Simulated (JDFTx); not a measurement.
# Density-of-states run, with input and output: MnCuAs

The run: density-of-states run of MnCuAs (P4/nmm, 6 atoms in the cell). Method and program: Kohn-Sham DFT of a periodic cell, PBE, DFT+U, PseudoDojo-SR-PBE-0.5-standard, spin-polarised (JDFTx 1.7.0 (patched build)).

The structure derives from a Materials Project entry.

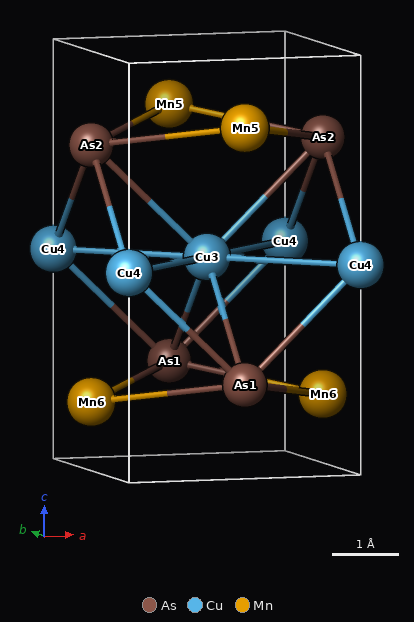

**Figure 1.** The structure (ball-and-stick view of the cell of the calculation, seen slightly off an axis; atoms are numbered from 1 in the order of the input). An atom can appear more than once, as a periodic image.

Summary

- outcome: converged
- space group (tolerance 0.01 Å): P4/nmm (129)
- electrons treated: 98
- free energy: −20965.5151 eV
- Fermi energy: 15.854 eV
- gap on the k-point mesh: none (metallic)
- net moment of the cell: 6.51 μB
- integrated absolute moment: 8.66 μB
- pressure: 10.29 GPa
- largest force (length of the vector): 0.236 eV/Å
- hardware: 1 thread of Intel Xeon (Granite Rapids), 32 GiB of memory available, shared host
- wall time: 2.6 min
- peak memory: 0.36 GiB

Notes

Settings noted for this run: hubbard_u set to 8. The settings depart from the standard set-up of this series, which can bear on the numbers. Points of doubt noted for this run: coarse mesh.

Input
```
lattice \
    6.9910247905     0.0000000000     0.0000000000 \
    0.0000000000     6.9910247905     0.0000000000 \
    0.0000000000     0.0000000000    12.1101624710
coords-type Cartesian
ion As     3.4955123953     0.0000000000     2.7096972935 1
ion As     0.0000000000     3.4955123953     9.4004651775 1
ion Cu     3.4955123953     3.4955123953     6.0550812355 1
ion Cu     0.0000000000     0.0000000000     6.0550812355 1
ion Mn     3.4955123953     0.0000000000    10.1238536225 1
ion Mn     0.0000000000     3.4955123953     1.9863088485 1

ion-species pseudo/As.upf
ion-species pseudo/Cu.upf
ion-species pseudo/Mn.upf
elec-cutoff 48 384
elec-ex-corr gga-PBE
kpoint-folding 2 2 1
elec-smearing Fermi 0.0018374661
elec-n-bands 66
spintype z-spin
initial-magnetic-moments Cu 0.6 0.6 Mn 4 4
elec-initial-magnetization 9.2 no
add-U Cu d 0.293995 Mn d 0.293995
electronic-SCF nIterations 100 energyDiffThreshold 1e-08
electronic-minimize nIterations 30 energyDiffThreshold 1e-7
converge-empty-states yes
forces-output-coords Cartesian
density-of-states Esigma 0.003 \
  Total \
  OrthoOrbital As 1 s \
  OrthoOrbital As 1 p \
  OrthoOrbital As 1 d \
  OrthoOrbital As 2 s \
  OrthoOrbital As 2 p \
  OrthoOrbital As 2 d \
  OrthoOrbital Cu 1 1s \
  OrthoOrbital Cu 1 2s \
  OrthoOrbital Cu 1 p \
  OrthoOrbital Cu 1 d \
  OrthoOrbital Cu 2 1s \
  OrthoOrbital Cu 2 2s \
  OrthoOrbital Cu 2 p \
  OrthoOrbital Cu 2 d \
  OrthoOrbital Mn 1 1s \
  OrthoOrbital Mn 1 2s \
  OrthoOrbital Mn 1 p \
  OrthoOrbital Mn 1 d \
  OrthoOrbital Mn 2 1s \
  OrthoOrbital Mn 2 2s \
  OrthoOrbital Mn 2 p \
  OrthoOrbital Mn 2 d

dump-name run.$VAR
dump End Ecomponents EigStats BandEigs Kpoints Forces Stress DOS ElecDensity Dtot
```

Run as:
```bash
jdftx -c 1 -i MnCuAs.in -o MnCuAs.out
```

The program's output
```
*************** JDFTx 1.7.0 (patched build) ***************

Input parsed successfully to the following command list (including defaults):
[... the input with its defaults ...]

---------- Setting up symmetries ----------

Found 16 point-group symmetries of the bravais lattice
Found 16 space-group symmetries with basis
Applied RMS atom displacement 3.53555e-11 bohrs to make symmetries exact.

---------- Initializing the Grid ----------
R =
[      6.99102            0            0  ]
[            0      6.99102            0  ]
[            0            0      12.1102  ]
unit cell volume = 591.877
G =
[    0.89875          0          0  ]
[          0    0.89875          0  ]
[          0          0   0.518836  ]
Minimum fftbox size, Smin = [  64  64  108  ]
Chosen fftbox size, S = [  64  64  108  ]

---------- Initializing tighter grid for wavefunction operations ----------
R =
[      6.99102            0            0  ]
[            0      6.99102            0  ]
[            0            0      12.1102  ]
unit cell volume = 591.877
G =
[    0.89875          0          0  ]
[          0    0.89875          0  ]
[          0          0   0.518836  ]
Minimum fftbox size, Smin = [  44  44  76  ]
Chosen fftbox size, S = [  48  48  80  ]

---------- Exchange Correlation functional ----------
Initalized PBE GGA exchange.
Initalized PBE GGA correlation.

---------- Setting up pseudopotentials ----------
Width of ionic core gaussian charges (only for fluid interactions / plotting) set to 0

Reading pseudopotential file 'pseudo/As.upf':
  'As' pseudopotential, 'PBE' functional
  Generated using ONCVPSP code by D. R. Hamann
  15 valence electrons, 3 orbitals, 6 projectors, 1001 radial grid points, with lMax = 2
    3D    l: 2   occupation: 10.0   eigenvalue: -1.493697
    4S    l: 0   occupation:  2.0   eigenvalue: -0.532653
    4P    l: 1   occupation:  3.0   eigenvalue: -0.190913
  Core radius for overlap checks: 1.74 bohrs.

Reading pseudopotential file 'pseudo/Cu.upf':
  'Cu' pseudopotential, 'PBE' functional
  Generated using ONCVPSP code by D. R. Hamann
  19 valence electrons, 4 orbitals, 6 projectors, 1001 radial grid points, with lMax = 2
    3S    l: 0   occupation:  2.0   eigenvalue: -4.215294
    3P    l: 1   occupation:  6.0   eigenvalue: -2.651240
    3D    l: 2   occupation: 10.0   eigenvalue: -0.185165
    4S    l: 0   occupation:  1.0   eigenvalue: -0.169411
  Core radius for overlap checks: 1.70 bohrs.

Reading pseudopotential file 'pseudo/Mn.upf':
  'Mn' pseudopotential, 'PBE' functional
  Generated using ONCVPSP code by D. R. Hamann
  15 valence electrons, 4 orbitals, 6 projectors, 1001 radial grid points, with lMax = 2
    3S    l: 0   occupation:  2.0   eigenvalue: -3.156011
    3P    l: 1   occupation:  6.0   eigenvalue: -2.006265
    3D    l: 2   occupation:  5.0   eigenvalue: -0.248833
    4S    l: 0   occupation:  2.0   eigenvalue: -0.187687
  Core radius for overlap checks: 1.55 bohrs.

Initialized 3 species with 6 total atoms.

Folded 1 k-points by 2x2x1 to 4 k-points.

---------- Setting up k-points, bands, fillings ----------
Reduced to 3 k-points under symmetry.
Computing the number of bands and number of electrons
Calculating initial fillings.
nElectrons:  98.000000   nBands: 66   nStates: 6

----- Setting up reduced wavefunction bases (one per k-point) -----
average nbasis = 9423.250 , ideal nbasis = 9401.291

----- Initializing Supercell corresponding to k-point mesh -----
Lattice vector linear combinations in supercell:
[   2   0   0  ]
[   0   2   0  ]
[   0   0   1  ]
Supercell lattice vectors:
[  13.982  0  0  ]
[  0  13.982  0  ]
[  0  0  12.1102  ]

---------- Setting up ewald sum ----------
Optimum gaussian width for ewald sums = 2.484823 bohr.
Real space sum over 847 unit cells with max indices [  5  5  3  ]
Reciprocal space sum over 3211 terms with max indices [  6  6  9  ]

---------- Allocating electronic variables ----------
Initializing wave functions:  linear combination of atomic orbitals
Note: number of bands (66) exceeds available atomic orbitals (58)
As pseudo-atom occupations:   s ( 2 )  p ( 3 )  d ( 10 )
Cu (M=0.6) pseudo-atom majority spin occupations:   s ( 1 0.8 )  p ( 3 )  d ( 5 )
Cu (M=0.6) pseudo-atom minority spin occupations:   s ( 1 0.2 )  p ( 3 )  d ( 5 )
Mn (M=4) pseudo-atom majority spin occupations:   s ( 1 0.5 )  p ( 3 )  d ( 5 )
Mn (M=4) pseudo-atom minority spin occupations:   s ( 1 0 )  p ( 3 )  d ( 1.5 )
	FillingsUpdate:  mu: +3.025625534  nElectrons: 98.000000  magneticMoment: [ Abs: 0.65910  Tot: +0.54423 ]
LCAOMinimize: Iter:   0  F: -671.7835960968454856  |grad|_K:  1.053e-01  alpha:  1.000e+00
	FillingsUpdate:  mu: +1.459360632  nElectrons: 98.000000  magneticMoment: [ Abs: 0.59957  Tot: +0.01263 ]
LCAOMinimize: Iter:   1  F: -740.9369869259693360  |grad|_K:  4.098e-02  alpha:  5.416e-01  linmin:  1.916e-02  cgtest: -1.996e+00
	FillingsUpdate:  mu: +1.459520700  nElectrons: 98.000000  magneticMoment: [ Abs: 0.59841  Tot: +0.00423 ]
[... 53 lines of inner loops ...]
LCAOMinimize: Iter:  20  F: -770.2494786475782576  |grad|_K:  4.025e-06  alpha:  5.058e-01  linmin: -4.939e-05  cgtest:  3.422e-02
	FillingsUpdate:  mu: +0.608371746  nElectrons: 98.000000  magneticMoment: [ Abs: 8.67536  Tot: +6.50282 ]
LCAOMinimize: Iter:  21  F: -770.2494787469212270  |grad|_K:  1.946e-06  alpha:  4.691e-01  linmin:  3.067e-05  cgtest: -2.313e-03
LCAOMinimize: Converged (|Delta F|<1.000000e-06 for 2 iters).

-------- Electronic minimization -----------
Will mix electronic density at each iteration.
	FillingsUpdate:  mu: +0.608371746  nElectrons: 98.000000  magneticMoment: [ Abs: 8.67536  Tot: +6.50282 ]
	FillingsUpdate:  mu: +0.595149595  nElectrons: 98.000000  magneticMoment: [ Abs: 8.67536  Tot: +6.50282 ]
SCF: Cycle:  0   F: -770.417214753074404   dF: -1.677e-01   |Residual|: 2.707e-01   |deigs|: 1.543e-01
	FillingsUpdate:  mu: +0.586159747  nElectrons: 98.000000  magneticMoment: [ Abs: 8.68619  Tot: +6.54022 ]
SCF: Cycle:  1   F: -770.462067484106342   dF: -4.485e-02   |Residual|: 1.095e-01   |deigs|: 3.095e-02
	FillingsUpdate:  mu: +0.584199622  nElectrons: 98.000000  magneticMoment: [ Abs: 8.62165  Tot: +6.56866 ]
SCF: Cycle:  2   F: -770.467785318866959   dF: -5.718e-03   |Residual|: 3.627e-02   |deigs|: 7.968e-03
	FillingsUpdate:  mu: +0.583064759  nElectrons: 98.000000  magneticMoment: [ Abs: 8.65490  Tot: +6.54798 ]
SCF: Cycle:  3   F: -770.468425185190426   dF: -6.399e-04   |Residual|: 1.338e-02   |deigs|: 3.657e-03
	FillingsUpdate:  mu: +0.582574798  nElectrons: 98.000000  magneticMoment: [ Abs: 8.65973  Tot: +6.52824 ]
SCF: Cycle:  4   F: -770.468462649381195   dF: -3.746e-05   |Residual|: 5.151e-03   |deigs|: 1.051e-03
	FillingsUpdate:  mu: +0.582554501  nElectrons: 98.000000  magneticMoment: [ Abs: 8.65701  Tot: +6.51682 ]
SCF: Cycle:  5   F: -770.468466808372000   dF: -4.159e-06   |Residual|: 2.192e-03   |deigs|: 1.611e-04
	FillingsUpdate:  mu: +0.582589902  nElectrons: 98.000000  magneticMoment: [ Abs: 8.65671  Tot: +6.51173 ]
SCF: Cycle:  6   F: -770.468468061040539   dF: -1.253e-06   |Residual|: 6.703e-04   |deigs|: 1.014e-04
	FillingsUpdate:  mu: +0.582608672  nElectrons: 98.000000  magneticMoment: [ Abs: 8.65648  Tot: +6.51088 ]
SCF: Cycle:  7   F: -770.468468422011370   dF: -3.610e-07   |Residual|: 2.488e-04   |deigs|: 4.380e-05
	FillingsUpdate:  mu: +0.582608540  nElectrons: 98.000000  magneticMoment: [ Abs: 8.65645  Tot: +6.51091 ]
SCF: Cycle:  8   F: -770.468468537785725   dF: -1.158e-07   |Residual|: 1.003e-04   |deigs|: 1.164e-05
	FillingsUpdate:  mu: +0.582608268  nElectrons: 98.000000  magneticMoment: [ Abs: 8.65633  Tot: +6.51102 ]
SCF: Cycle:  9   F: -770.468468585604910   dF: -4.782e-08   |Residual|: 3.499e-05   |deigs|: 6.740e-06
	FillingsUpdate:  mu: +0.582608660  nElectrons: 98.000000  magneticMoment: [ Abs: 8.65635  Tot: +6.51106 ]
SCF: Cycle: 10   F: -770.468468601327800   dF: -1.572e-08   |Residual|: 2.575e-05   |deigs|: 5.197e-06
	FillingsUpdate:  mu: +0.582610138  nElectrons: 98.000000  magneticMoment: [ Abs: 8.65635  Tot: +6.51107 ]
SCF: Cycle: 11   F: -770.468468609620118   dF: -8.292e-09   |Residual|: 9.502e-06   |deigs|: 4.345e-06
	FillingsUpdate:  mu: +0.582610052  nElectrons: 98.000000  magneticMoment: [ Abs: 8.65633  Tot: +6.51109 ]
SCF: Cycle: 12   F: -770.468468611861454   dF: -2.241e-09   |Residual|: 4.667e-06   |deigs|: 1.469e-06
SCF: Converged (|Delta E|<1.000000e-08 for 2 iters).

Setting wave functions to eigenvectors of Hamiltonian
Converging empty states (this may take a while): |deigs|: 3.457e-04

# Stress tensor in Cartesian coordinates [Eh/a0^3]:
[ -0.000334933            0            0  ]
[            0 -0.000334933            0  ]
[            0            0 -0.000379745  ]

# Ionic positions in cartesian coordinates:
ion As   3.495512395275000   0.000000000025000   2.709697293500000 1
ion As   0.000000000025000   3.495512395275000   9.400465177499999 1
ion Cu   3.495512395275000   3.495512395275000   6.055081235500000 1
ion Cu   0.000000000025000   0.000000000025000   6.055081235500000 1
ion Mn   3.495512395275000   0.000000000025000  10.123853622500000 1
ion Mn   0.000000000025000   3.495512395275000   1.986308848500000 1

# Forces in Cartesian coordinates:
force As   0.000000000000000   0.000000000000000  -0.000618219465892 1
force As   0.000000000000000   0.000000000000000   0.000618219465890 1
force Cu   0.000000000000000  -0.000000000000000  -0.000000000000000 1
force Cu   0.000000000000000  -0.000000000000000  -0.000000000000000 1
force Mn   0.000000000000000  -0.000000000000000  -0.004592674779493 1
force Mn   0.000000000000000  -0.000000000000000   0.004592674779493 1

# Energy components:
   Eewald =     -485.7698865193730740
       EH =      249.9636657450840573
     Eloc =     -680.7922224568052343
      Enl =     -187.0031386286488271
      Exc =     -131.2852410707156423
 Exc_core =       38.4744113448728271
       KE =      425.7814032161921318
        U =        0.1626519816786966
-------------------------------------
     Etot =     -770.4683563877154029
       TS =        0.0001122241460865
-------------------------------------
        F =     -770.4684686118614536

IonicMinimize: Iter:   0  F: -770.468468611861454  |grad|_K:  1.545e-03
IonicMinimize: None of the convergence criteria satisfied after 0 iterations.

#--- Lowdin population analysis ---
# oxidation-state As -0.923 -0.923
# magnetic-moments As -0.591 -0.591
# oxidation-state Cu +0.489 +0.489
# magnetic-moments Cu -0.029 -0.029
# oxidation-state Mn +0.707 +0.707
# magnetic-moments Mn +3.868 +3.868

Dumping 'run.eigStats' ...
	eMin: -3.545750 at state 5 ( [ +0.500000 +0.500000 +0.000000 ] spin -1 )
	HOMO: +0.574360 at state 3 ( [ +0.000000 +0.000000 +0.000000 ] spin -1 )
	mu  : +0.582610
	LUMO: +0.590865 at state 2 ( [ +0.500000 +0.500000 +0.000000 ] spin 1 )
	eMax: +1.014079 at state 3 ( [ +0.000000 +0.000000 +0.000000 ] spin -1 )
	HOMO-LUMO gap: +0.016505
	Optical gap  : +0.056550 at state 3 ( [ +0.000000 +0.000000 +0.000000 ] spin -1 )

WARNING: weighted densities of states are not symmetrized: those that the symmetries change (such as of
a px orbital, of one of several like atoms, of a slice or a sphere) need 'symmetries none'.
Done!
```

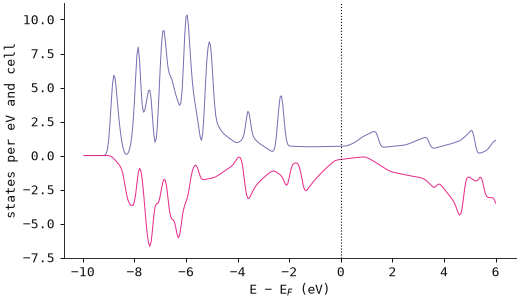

**Figure 2.** Density of states from the levels on the mesh of the run, whose fine structure reflects that mesh, with energies from the Fermi level of the run (spin down drawn downwards). At the top of the window the curve may fall because the computed bands end.
